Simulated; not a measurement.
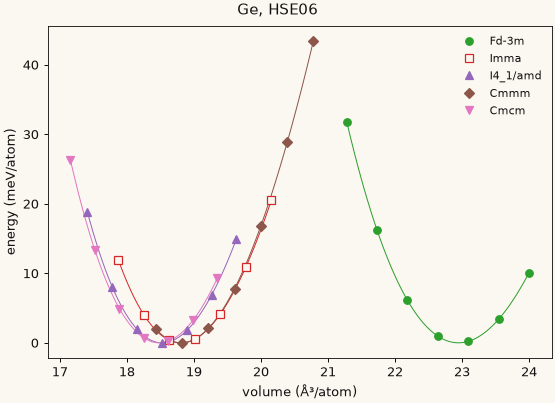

The plot gives the computed energy against volume, with one curve for each structure, for Ge. Each energy curve has its own zero, so the curves don't rank the structures.

How it was computed, with an electronic-structure code: plane-wave DFT, no spin polarisation; energies at scaled volumes of the given cell, shape and fractions fixed, counted from the fit's minimum, third-order Birch-Murnaghan fit. Level: HSE06.

- occupations: Fermi–Dirac
- smearing width: 0.05 eV
- potentials: built-in PAW
- wave cutoff: 420 eV
- density cutoff: 1680 eV

Settings that differ: Fd-3m: k mesh 6×6×6; Imma: k mesh 6×6×6; I4_1/amd: k mesh 6×6×6; Cmmm: k mesh 6×6×6; Cmcm: k mesh 6×6×4.

Give the values behind the plot as a table.

Fd-3m:
```json
{"volume (Å³/atom)": "21.28", "energy (meV/atom)": "31.82"}
{"volume (Å³/atom)": "21.73", "energy (meV/atom)": "16.21"}
{"volume (Å³/atom)": "22.19", "energy (meV/atom)": "6.14"}
{"volume (Å³/atom)": "22.64", "energy (meV/atom)": "0.96"}
{"volume (Å³/atom)": "23.09", "energy (meV/atom)": "0.20"}
{"volume (Å³/atom)": "23.54", "energy (meV/atom)": "3.37"}
{"volume (Å³/atom)": "24.00", "energy (meV/atom)": "10.04"}
```

Imma:
```json
{"volume (Å³/atom)": "17.87", "energy (meV/atom)": "11.93"}
{"volume (Å³/atom)": "18.25", "energy (meV/atom)": "4.02"}
{"volume (Å³/atom)": "18.63", "energy (meV/atom)": "0.39"}
{"volume (Å³/atom)": "19.01", "energy (meV/atom)": "0.55"}
{"volume (Å³/atom)": "19.39", "energy (meV/atom)": "4.16"}
{"volume (Å³/atom)": "19.78", "energy (meV/atom)": "10.91"}
{"volume (Å³/atom)": "20.16", "energy (meV/atom)": "20.51"}
```

I4_1/amd:
```json
{"volume (Å³/atom)": "17.41", "energy (meV/atom)": "18.78"}
{"volume (Å³/atom)": "17.78", "energy (meV/atom)": "8.04"}
{"volume (Å³/atom)": "18.15", "energy (meV/atom)": "1.94"}
{"volume (Å³/atom)": "18.52", "energy (meV/atom)": "0.00"}
{"volume (Å³/atom)": "18.89", "energy (meV/atom)": "1.78"}
{"volume (Å³/atom)": "19.27", "energy (meV/atom)": "6.89"}
{"volume (Å³/atom)": "19.64", "energy (meV/atom)": "14.97"}
```

Cmmm:
```json
{"volume (Å³/atom)": "18.43", "energy (meV/atom)": "2.01"}
{"volume (Å³/atom)": "18.82", "energy (meV/atom)": "0.01"}
{"volume (Å³/atom)": "19.21", "energy (meV/atom)": "2.07"}
{"volume (Å³/atom)": "19.61", "energy (meV/atom)": "7.81"}
{"volume (Å³/atom)": "20.00", "energy (meV/atom)": "16.85"}
{"volume (Å³/atom)": "20.39", "energy (meV/atom)": "28.85"}
{"volume (Å³/atom)": "20.78", "energy (meV/atom)": "43.47"}
```

Cmcm:
```json
{"volume (Å³/atom)": "17.16", "energy (meV/atom)": "26.30"}
{"volume (Å³/atom)": "17.52", "energy (meV/atom)": "13.40"}
{"volume (Å³/atom)": "17.89", "energy (meV/atom)": "4.94"}
{"volume (Å³/atom)": "18.25", "energy (meV/atom)": "0.68"}
{"volume (Å³/atom)": "18.62", "energy (meV/atom)": "0.25"}
{"volume (Å³/atom)": "18.98", "energy (meV/atom)": "3.24"}
{"volume (Å³/atom)": "19.35", "energy (meV/atom)": "9.27"}
```

Limits of the calculation: coarse k mesh (Imma, I4_1/amd, Cmmm).

Run times: 5 timed runs behind this (HSE06 equation of state) needed 1.9 to 2.6 min of wall time each (median 2.2 min), on 2 threads of AMD EPYC 7R13 (Zen 3). The hosts were shared, and the program was a development build.
